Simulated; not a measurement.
**Run report: HfS, single-point calculation (part 1 of 2)**

HfS (slab, 14 atoms in the cell), computed with DFT PBEsol, scalar-relativistic, plane waves, PAW, no spin polarisation.

The structure derives from a Materials Project entry. It belongs to a series of runs on one base structure; here: (1 1 0) slab cut from the bulk. Figures and captions count atoms from 1; the log counts them from 0 in places.

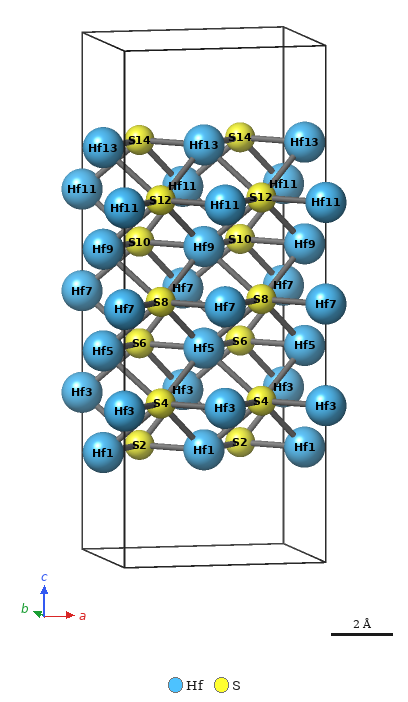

Fig. 1: The structure as given in the input (ball-and-stick view of the 2 × 1 repeat of the cell, with the vacuum cut short, seen slightly off an axis; atoms are numbered from 1 in the order of the input). An atom can appear more than once, as a periodic image. Near neighbours in the periodic cell (some may lie outside the picture): Hf has 4 S at 2.58 Å; S has 4 Hf at 2.58 Å; Hf has 6 S at 2.58 Å; S has 6 Hf at 2.58 Å.

The input
```yaml
crystal:
  lattice:
    - [3.4074946551, 0.0, 0.0]
    - [0.0, 5.8169646834, 0.0]
    - [0.0, 0.0, 25.0752783774]
  atoms:
    - { symbol: Hf, position: [0.0, 0.5, 0.2990993714] }
    - { symbol: S, position: [0.5, 0.8333333333, 0.2990993714] }
    - { symbol: Hf, position: [0.0, 0.0, 0.3660662476] }
    - { symbol: S, position: [0.5, 0.3333333333, 0.3660662476] }
    - { symbol: Hf, position: [0.0, 0.5, 0.4330331238] }
    - { symbol: S, position: [0.5, 0.8333333333, 0.4330331238] }
    - { symbol: Hf, position: [0.0, 0.0, 0.5] }
    - { symbol: S, position: [0.5, 0.3333333333, 0.5] }
    - { symbol: Hf, position: [0.0, 0.5, 0.5669668762] }
    - { symbol: S, position: [0.5, 0.8333333333, 0.5669668762] }
    - { symbol: Hf, position: [0.0, 0.0, 0.6339337524] }
    - { symbol: S, position: [0.5, 0.3333333333, 0.6339337524] }
    - { symbol: Hf, position: [0.0, 0.5, 0.7009006286] }
    - { symbol: S, position: [0.5, 0.8333333333, 0.7009006286] }
basis:
  ecutwfc: 420
kpoints:
  mp_grid: { grid: [10, 6, 1] }
hamiltonian:
  xc: pbesol
scf:
  occupations: { method: gaussian, width: 0.1 }
output:
  forces: true
  stress: true
  eigenvalues: true
efield:
  axis: 3
  dipole_correction: true
  ramp_width: 0.04
```

Hardware: 1 thread of Intel Xeon (Granite Rapids), 192 GiB of memory available, shared host.

Run as:
```bash
dft run input.yaml --threads 1 --pin off --max-ram 2560MiB --backend cpu --events-out ev --progress --plain --runs-dir out
```

Log
```
Engine: dft, x86_64-unknown-linux-gnu
Pseudopotentials: kind: paw
Pseudopotential: Hf, paw, valence charge 26, recommended cutoff 420 eV (normal), Hf.paw
Pseudopotential: S, paw, valence charge 6, recommended cutoff 420 eV (normal), S.paw
Functional definition: PBEsol
  exchange = pbesol_x
  correlation = pbesol_c
Crystal: 14 atoms, lattice volume = 497.024 Å³
Basis set: ecut = 420 eV, 9755 PW (Γ), exchange–correlation on 48×80×360 points (8 copies of the dense FFT grid, shifted against one another)
Bands: 135, of which v1, the nominal top of the filled ones, is band 112 counted from 1 (111 counted from 0)
Symmetry: 2 space group operations
k-points: 24 of 60 (time reversal used)
Non-local potential: Hf, projectors of the file, l = 0: 3, l = 1: 2, l = 2: 2, l = 3: 3
Non-local potential: S, projectors of the file, l = 0: 2, l = 1: 2, l = 2: 2
PAW form: soft (Blöchl's): semilocal exchange-correlation on the pseudo side does not see the compensation charge
PAW frozen core: Hf, regenerated for the run's functional, and the local potential with it (the file was generated under x = pbe(κ = 0.804, μ = 0.2195149727645171), c = pbe(β = 0.06672455060314922))
PAW frozen core: S, regenerated for the run's functional, and the local potential with it (the file was generated under x = pbe(κ = 0.804, μ = 0.2195149727645171), c = pbe(β = 0.06672455060314922))
PAW one-centre angular grid: Hf, 590 points (default); XC on 64 Gauss nodes
PAW one-centre angular grid: S, 110 points (default); XC on 64 Gauss nodes
Initial density: superposition of atomic densities (neutral atoms: chi_scale 0, normalization atom), corrected by the library's trained network
Initial wavefunctions: pseudopotential atomic-orbital guess
Functional: x = pbesol(κ = 0.804, μ = 0.12345679012345678), c = pbesol(β = 0.046)
SCF iter   1: F=—  HF=-115397.996615 eV  |F-HF|=—  |Δ(HF+E_count)|=         —  Δρ=5.30e-3  dr2=4.03e-1  ethr=1.77e-3  p=0.000 e·Å  D=1.70e-13 V/Å  ΔV_dip=-0.00 eV  dr2_dipole=1.11e-7  V_vac-E_F(+/−)=3.89/3.89 eV  ⟨swp⟩=7.1  Hψ=13325  notcnv=0  defer=19
efield: sawtooth ramp at fractional position 0.9800 (placed from the atoms, in the widest stretch of the axis that holds none; the zero of the levels goes with the place), width 0.0400; the density the first Hamiltonian is built on has a dipole p = 0.000 e·Å; the dipole correction subtracts the counter field D = 1.70e-13 V/Å, which shifts the + side's vacuum level by -0.00 eV against the − side's; the planar-averaged density in the ramp window peaks in size at 9.2e-6 e/Å³
preconditioner: auto → LDOS  [metal: Δε(μ)=0.014 eV  Ē_g=16.458 eV  σ=0.100 eV  W_gap=0.08  n_scr=132 (ndim 8)  ℏωp=24.1 eV  f_vac=0.475  D(μ)=7.66/eV (n_scr^D=34)  β→1.0]
SCF iter   2: F=—  HF=-115397.991946 eV  |F-HF|=—  |Δ(HF+E_count)|=   4.67e-3  Δρ=2.35e-3  dr2=4.20e-2  ethr=1.80e-4  p=0.000 e·Å  D=6.22e-6 V/Å  ΔV_dip=-0.00 eV  dr2_dipole=9.42e-9  V_vac-E_F(+/−)=3.85/3.85 eV  ⟨swp⟩=3.0  Hψ=6605  notcnv=0  defer=324
SCF iter   3: F=—  HF=-115397.984566 eV  |F-HF|=—  |Δ(HF+E_count)|=   7.38e-3  Δρ=1.05e-3  dr2=1.00e-2  ethr=1.88e-5  p=0.000 e·Å  D=4.20e-6 V/Å  ΔV_dip=-0.00 eV  dr2_dipole=3.07e-9  V_vac-E_F(+/−)=3.88/3.88 eV  ⟨swp⟩=2.3  Hψ=5594  notcnv=0  defer=324
SCF iter   4: F=—  HF=-115397.980716 eV  |F-HF|=—  |Δ(HF+E_count)|=   3.85e-3  Δρ=4.63e-4  dr2=3.21e-3  ethr=4.48e-6  p=0.000 e·Å  D=3.05e-6 V/Å  ΔV_dip=-0.00 eV  dr2_dipole=6.81e-10  V_vac-E_F(+/−)=3.89/3.89 eV  ⟨swp⟩=3.0  Hψ=5768  notcnv=0  defer=324
SCF iter   5: F=—  HF=-115397.980591 eV  |F-HF|=—  |Δ(HF+E_count)|=   1.26e-4  Δρ=2.18e-4  dr2=4.94e-4  ethr=1.43e-6  p=0.000 e·Å  D=2.15e-6 V/Å  ΔV_dip=-0.00 eV  dr2_dipole=3.21e-10  V_vac-E_F(+/−)=3.90/3.90 eV  ⟨swp⟩=2.0  Hψ=4308  notcnv=0  defer=324
SCF iter   6: F=—  HF=-115397.980688 eV  |F-HF|=—  |Δ(HF+E_count)|=   9.74e-5  Δρ=9.98e-5  dr2=5.87e-5  ethr=2.21e-7  p=0.000 e·Å  D=1.41e-6 V/Å  ΔV_dip=-0.00 eV  dr2_dipole=5.37e-10  V_vac-E_F(+/−)=3.91/3.91 eV  ⟨swp⟩=2.0  Hψ=4527  notcnv=0  defer=324
SCF iter   7: F=—  HF=-115397.980855 eV  |F-HF|=—  |Δ(HF+E_count)|=   1.67e-4  Δρ=4.38e-5  dr2=1.23e-5  ethr=2.62e-8  p=0.000 e·Å  D=7.82e-7 V/Å  ΔV_dip=-0.00 eV  dr2_dipole=2.39e-11  V_vac-E_F(+/−)=3.91/3.92 eV  ⟨swp⟩=2.4  Hψ=5743  notcnv=0  defer=75
SCF iter   8: F=—  HF=-115397.980863 eV  |F-HF|=—  |Δ(HF+E_count)|=   8.13e-6  Δρ=2.18e-5  dr2=4.46e-6  ethr=5.48e-9  p=0.000 e·Å  D=3.29e-7 V/Å  ΔV_dip=-0.00 eV  dr2_dipole=7.75e-12  V_vac-E_F(+/−)=3.92/3.92 eV  ⟨swp⟩=2.7  Hψ=5771  notcnv=0  defer=75
SCF iter   9: F=—  HF=-115397.980864 eV  |F-HF|=—  |Δ(HF+E_count)|=   1.01e-6  Δρ=8.20e-6  dr2=4.54e-7  ethr=1.99e-9  p=0.000 e·Å  D=1.36e-7 V/Å  ΔV_dip=-0.00 eV  dr2_dipole=1.33e-13  V_vac-E_F(+/−)=3.92/3.92 eV  ⟨swp⟩=2.8  Hψ=6231  notcnv=0  defer=75
SCF iter  10: F=-115397.980865 eV  HF=-115397.980865 eV  |F-HF|=6.32e-8  |Δ(HF+E_count)|=   4.47e-7  Δρ=3.34e-6  dr2=6.01e-8  ethr=4.46e-11  p=0.000 e·Å  D=4.89e-8 V/Å  ΔV_dip=-0.00 eV  dr2_dipole=6.29e-13  V_vac-E_F(+/−)=3.92/3.92 eV  ⟨swp⟩=14.5  Hψ=17732  notcnv=0
SCF 1 converged in 10 iterations: F = -115397.980865 eV  dr2 = 6.01e-8
  greatest PAW one-centre occupation: 0.998 electrons in one spin orbital (limit 2), on the Hf atom at site 12 (counted from 0), in its partial waves of l = 3
```

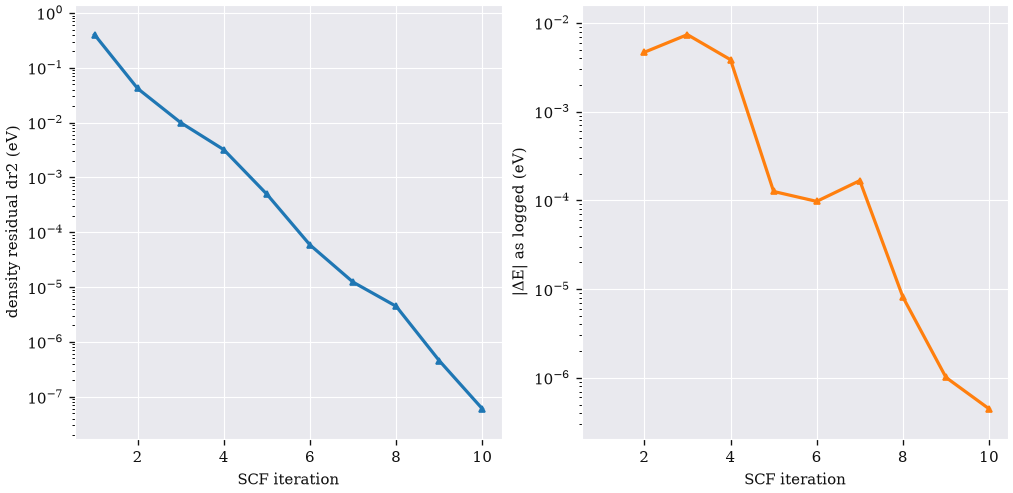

Fig. 2: Convergence of the self-consistent field: density residual dr2 and size of the energy change against the SCF iteration. The residual falls at every step.

```
SCF converged after 10 iterations
Free energy (F): -115397.980865 eV
Harris-Foulkes:  -115397.980865 eV  (|F-HF|=6.32e-8)
Internal energy: -115397.940644 eV  (E = F + TS)
E sigma→0 (E₀):  -115397.960755 eV
Entropy (-TS):   -0.040221 eV (-2.873 meV/atom)
Fermi energy:    6.766105 eV
Dipole field:    D = 0.000001 V/Å  (p = 0.000002 e·Å, saw-weighted, corrected)
Work function:   Φ+ = 3.9212 eV   Φ− = 3.9212 eV
Levels:          The Fermi level and band energies are counted from a zero that moves with the ramp; work functions are not
--- Per-component energies (eV) ---
  E_band       = -2316.613261
  E_kinetic    = 3734.512105
  E_local      = -312705.083903  (includes V_loc(G=0)·N_el)
  E_nonlocal   = -8475.686293
  E_hartree    = 153847.088571
  E_xc         = -2763.919361
  E_vxc        = -2484.249820  (∫ρ·V_xc dr)
  E_paw        = -51733.333133  (= ΣΔE_a)
  E_vpaw       = 9919.640878  (= ΣTr[D̂ρ^β])
  E_aug_tail   = 0.000001  (compensation charges beyond the density's cutoff)
  E_efield     = 0.000000  (sawtooth field / dipole correction)
  E_vefield    = 0.000000  (∫n·V_field dr)
  E_ewald      = 102689.290083
  E_core_change = 9.191286  (= ΣΔE_core)
  E_smearing   = -0.040221  (= −TS)
  E_closure    = -0.000000  (closes the sum)
  Σ components = -115397.980865   (vs F -115397.980865, Δ=0.00e0)
--- Forces (eV/Å), atoms counted from 1 ---
  atom   1  Hf     0.00000000     0.71407342     1.08051166
  atom   2  S      0.00000000    -0.35548081    -0.40208494
  atom   3  Hf    -0.00000000    -0.41173405    -0.41139944
  atom   4  S      0.00000000     0.01234591    -0.37368846
  atom   5  Hf     0.00000000    -0.00143463    -0.24557098
  atom   6  S      0.00000000     0.05030956     0.14197117
  atom   7  Hf     0.00000000    -0.04373703     0.00000020
  atom   8  S      0.00000000     0.02758293     0.00000008
  atom   9  Hf     0.00000000    -0.00143483     0.24557077
  atom  10  S      0.00000000     0.05030978    -0.14197133
  atom  11  Hf    -0.00000000    -0.41173403     0.41139918
  atom  12  S      0.00000000     0.01234584     0.37368830
  atom  13  Hf     0.00000000     0.71407350    -1.08051195
  atom  14  S      0.00000000    -0.35548084     0.40208506
  max |Σ_I F_I| component: 4.74e-6 eV/Å
--- Stress (GPa, compression-positive) ---
       -2.520638      -0.000000       0.000000
       -0.000000      -2.000596       0.000000
        0.000000       0.000000      -0.391077
  P = ⅓ Tr σ = -1.6374 GPa (-16.374 kbar)
--- Band table (eV; the first three rows and the last of 24) ---
```

Timing: the PBEsol single point behind this (14 atoms in its input) took 92 s of wall time on one thread of Intel Xeon 6975P-C (Granite Rapids). The machine was shared with other jobs. The program was a development build.
